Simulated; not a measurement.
**Si16O (cell with a defect): density, localisation and related maps**

```yaml
crystal:
  lattice:
    - [0.00000, 5.46968, 5.46968]
    - [5.46968, 0.00000, 5.46968]
    - [5.46968, 5.46968, 0.00000]
  atoms:
    - { symbol: Si, position: [0.37153, 0.37304, 0.38652] }
    - { symbol: Si, position: [0.39719, 0.32768, 0.89976] }
    - { symbol: Si, position: [0.37497, 0.85840, 0.39434] }
    - { symbol: Si, position: [0.37087, 0.87226, 0.88223] }
    - { symbol: Si, position: [0.87315, 0.37665, 0.38082] }
    - { symbol: Si, position: [0.86808, 0.42191, 0.87568] }
    - { symbol: Si, position: [0.87499, 0.88684, 0.36977] }
    - { symbol: Si, position: [0.91387, 0.82535, 0.89690] }
    - { symbol: Si, position: [0.24933, 0.23394, 0.27362] }
    - { symbol: Si, position: [0.24350, 0.24795, 0.76125] }
    - { symbol: Si, position: [0.24920, 0.74752, 0.25696] }
    - { symbol: Si, position: [0.28403, 0.69817, 0.76781] }
    - { symbol: Si, position: [0.74559, 0.26237, 0.24917] }
    - { symbol: Si, position: [0.75435, 0.29550, 0.74581] }
    - { symbol: Si, position: [0.74842, 0.74528, 0.26175] }
    - { symbol: Si, position: [0.74278, 0.79232, 0.74369] }
    - { symbol: O, position: [0.93137, 0.06041, 0.82008] }
```

The calculation used DFT PBE, scalar-relativistic, plane waves, PAW.

The density is the valence pseudo-density of a PAW calculation; it isn't the true density close to the nuclei.

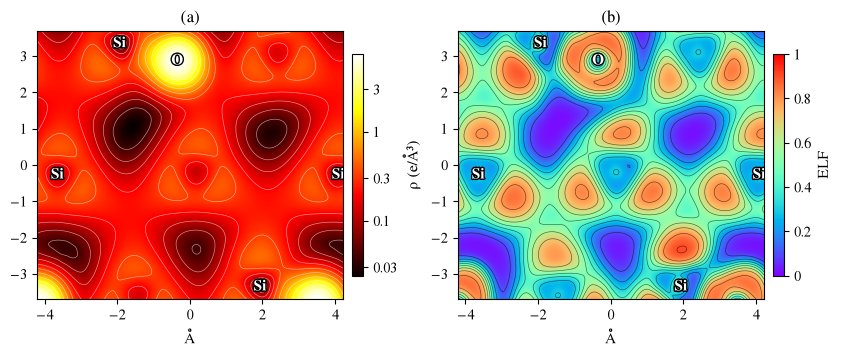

Figure 1. (a) valence electron density; (b) electron localisation function on the (100) plane of the calculation cell.

**Describe what can be read from this map.**

- The plane passes through Si and O nuclei.
- Atoms just off the plane (Si, 0.3 Å away) can leave unmarked features too.
- Si–O (1.66 Å): ρ at the midpoint is about 1.1 e/Å³; the ELF peaks at about 0.85 between the atoms; a shared but strongly polarised pair.
- Between the atoms the lowest density in this plane is 0.02 e/Å³.
- The ELF also peaks beside O, away from the bonds: lone-pair regions.

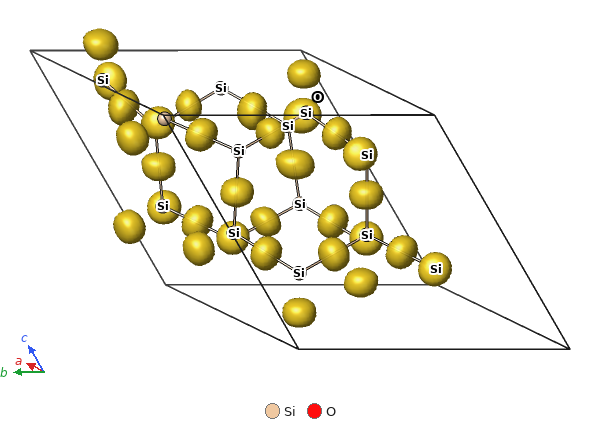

Figure 2. Isosurface of the ELF at 0.9 (yellow), seen at an oblique angle. Core shells and regions of very low density are left out. Sticks mark near contacts.

**Identify the bonds, lone pairs and shells in this picture.**

At this value the surface marks out 31 regions between bonded Si–Si atoms (shared pairs), counted in one cell of 17 atoms. Regions shared between cells count once. Along the contacts the grid gives the following. Si–Si (2.33 Å): the ELF peaks at about 0.95 between the atoms: a shared electron pair.

**Metal or insulator at this level of theory?**

It is gapped, with a Kohn–Sham gap of 0.51 eV on the k-point mesh (the band edges may lie off the mesh, which would make the gap smaller).

The PBE relaxation behind this (17 atoms in its input) took 3.3 min of wall time on 2 threads of Intel Xeon at 2.5 GHz (Skylake/Cascade Lake), with a peak memory of 0.69 GiB. The command was `dft run input.yaml --threads 2 --pin off --max-ram 5120MiB --backend cpu --events-out ev --progress --plain --runs-dir out`. The host was shared, so the time is rough. The program was a development build.
